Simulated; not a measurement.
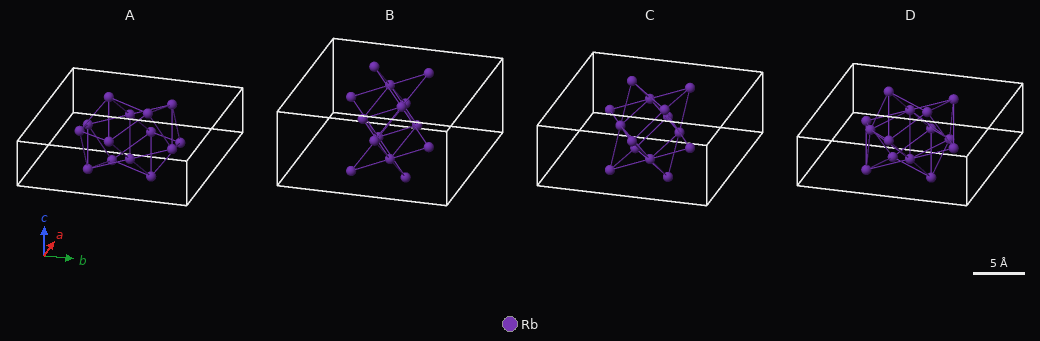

4 geometries from one relaxation of a wire of composition Rb, in shuffled order. A ball-and-stick model of the cell of the calculation, with the vacuum cut short, seen from a free direction.

Case: wire along [1 1 0], 9 atoms a period.

Theory: DFT PBE, scalar-relativistic, plane waves, PAW. Settings: plane-wave cutoff 420 eV; k-point mesh 1 × 1 × 4; occupations gaussian; smearing width 0.05 eV; no spin polarisation; cell relaxed at fixed a, b, alpha, beta, gamma; force threshold 0.02 eV/Å; at most 45 steps.

> Order the frames from highest to lowest energy.

B, C, D, A. They are steps 0, 8, 14, 23, at +0.895 eV per cell of the calculation, +0.625 eV per cell of the calculation, +0.158 eV per cell of the calculation relative to the last. Over 22 accepted moves (23 points after the start) the energy falls by 0.895 eV per cell of the calculation. The largest force component goes from 0.071 to 0.0053 eV/Å. At 1 point the geometry stayed and the basis and grid were re-selected for the new cell (energy shift of 0.1 meV per cell of the calculation at most each time). The largest moves relative to the structure's centre, 2.40 Å, are those of Rb atoms. Along the periodic axis the drawn cell goes c 8.019 → 4.824 Å (−39.8 %). Among the contacts that change: Rb–Rb 8.019 → 4.824 Å, Rb–Rb 4.910 → 8.103 Å, Rb–Rb 5.670 → 4.773 Å, Rb–Rb 4.910 → 5.765 Å. Near contacts open: Rb–Rb (4.91 → 8.10 Å). Bond angles that change, for instance: Rb–Rb–Rb 180.0° → 115.9°, Rb–Rb–Rb 109.5° → 60.1°, Rb–Rb–Rb 70.5° → 86.2°.

Cost: the PBE cell relaxation behind this (9 atoms in its input) took 2.9 min of wall time on 4 threads of Arm Neoverse V2, with a peak memory of 2.1 GiB. Command: `dft run input.yaml --threads 4 --pin off --max-ram 9216MiB --backend cpu --events-out ev --progress --plain --runs-dir out`. The host was shared with other jobs. The program was a development build.
